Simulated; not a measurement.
**Ir3O: density, localisation and related maps**

Input

```
crystal:
  lattice:
    - [5.3018256173, 0.0, 0.0]
    - [-2.6509128086, 4.591515671, 0.0]
    - [0.0, 0.0, 4.4244255545]
  atoms:
    - { symbol: Ir, position: [0.0, 0.720623942, 0.5] }
    - { symbol: Ir, position: [0.0, 0.279376058, 0.0] }
    - { symbol: Ir, position: [0.720623942, 0.720623942, 0.0] }
    - { symbol: Ir, position: [0.720623942, 0.0, 0.5] }
    - { symbol: Ir, position: [0.279376058, 0.279376058, 0.5] }
    - { symbol: Ir, position: [0.279376058, 0.0, 0.0] }
    - { symbol: O, position: [0.6666666667, 0.3333333333, 0.75] }
    - { symbol: O, position: [0.3333333333, 0.6666666667, 0.25] }
basis:
  ecutwfc: 420
kpoints:
  mp_grid: { grid: [12, 12, 8] }
hamiltonian:
  xc: pbesol
scf:
  occupations: { method: gaussian, width: 0.1 }
output:
  forces: true
  stress: true
  eigenvalues: true
  write_density: true
  write_potential: true
  elf: true
  volumetric_format: npy
relax:
  adjacent_minimum: "off"
  f_tol: 0.01
  max_steps: 60
  cell: { stress_tol: 0.1 }
```

Launched as:

```sh
dft run input.yaml --threads 2 --pin off --max-ram 5120MiB --backend cpu --events-out ev --progress --plain --runs-dir out
```

Below, planes, directions and counts refer to the conventional cell (a = 5.31 Å, b = 5.31 Å, c = 4.41 Å, α = 90.00°, β = 90.00°, γ = 120.00°).

The fields are those of the run's last geometry, not of the input's.

Space group P6₃22; computed without spin polarisation.

Computed with an electronic-structure code, DFT PBEsol, scalar-relativistic, plane waves, PAW.

In a PAW calculation such maps are meaningful between the atoms, not at the nuclei.

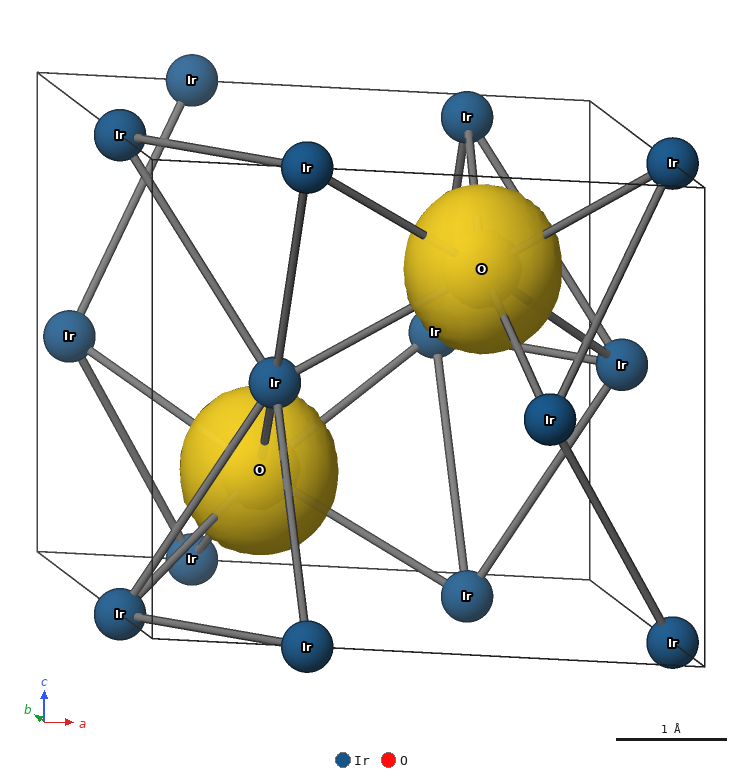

Figure 1. Isosurface of the electron localisation function at 0.7 (yellow), seen slightly off an axis. Core shells and regions of very low density are left out. Sticks mark near contacts.

**Describe the localisation domains.**

The ELF exceeds this value in two regions wrapped around O (the valence shell of each), counted in one cell of 8 atoms. Any copies at cell faces, edges or corners count once.


Ir–O (2.22 Å): the ELF peaks at about 0.80 in the valence shell of O, 0.6 Å from its nucleus, and drops to about 0.15 between the two atoms; no localised pair shows between them. Ir–Ir (2.58 Å): the ELF is about 0.40 at the midpoint.

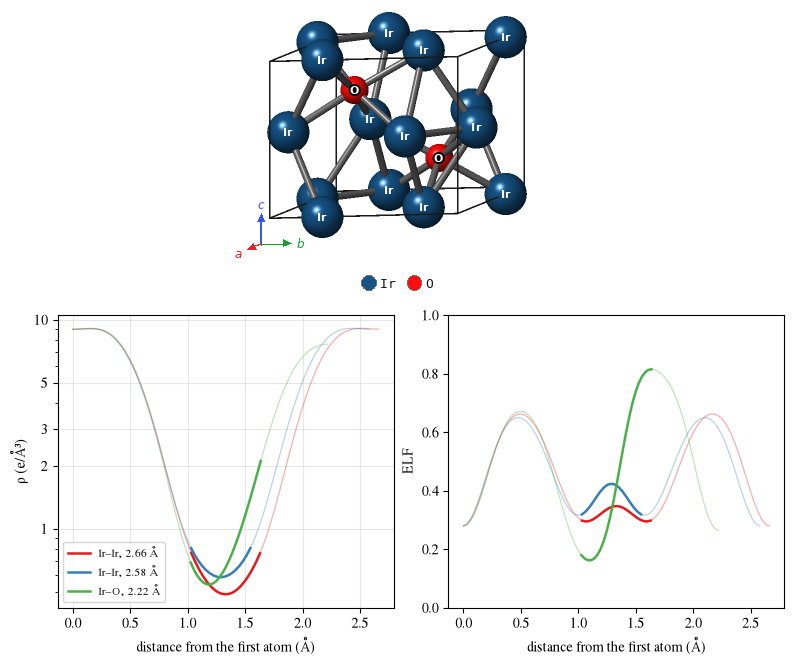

Figure 2. Valence pseudo-density and electron localisation function along straight lines between neighbouring atoms. Thin, pale parts lie inside the atomic spheres. The structure is drawn too.

**What can be read from the curves?**

Ir–Ir (2.66 Å): ρ at the midpoint is about 0.49 e/Å³; the ELF is about 0.35 at the midpoint.
Ir–Ir (2.58 Å): ρ at the midpoint is about 0.59 e/Å³; the ELF is about 0.40 at the midpoint.
Ir–O (2.22 Å): the density is about 0.57 e/Å³ at the midpoint; the ELF peaks at about 0.80 in the valence shell of O, 0.6 Å from its nucleus, and drops to about 0.15 between the two atoms; no localised pair shows between them.

**Metal or insulator at this level of theory?**

It has no gap at the Fermi level in this calculation; for some compounds with open d or f shells that is a failure of the functional, or of the magnetic order tried, and not a property.

Time and hardware: the PBEsol cell relaxation behind this (8 atoms in its input) took 3.1 min on 2 threads of Intel Xeon Platinum 8259CL (Skylake/Cascade Lake), with a peak memory of 0.82 GiB. The host was shared, so the time is rough. The program was a development build.
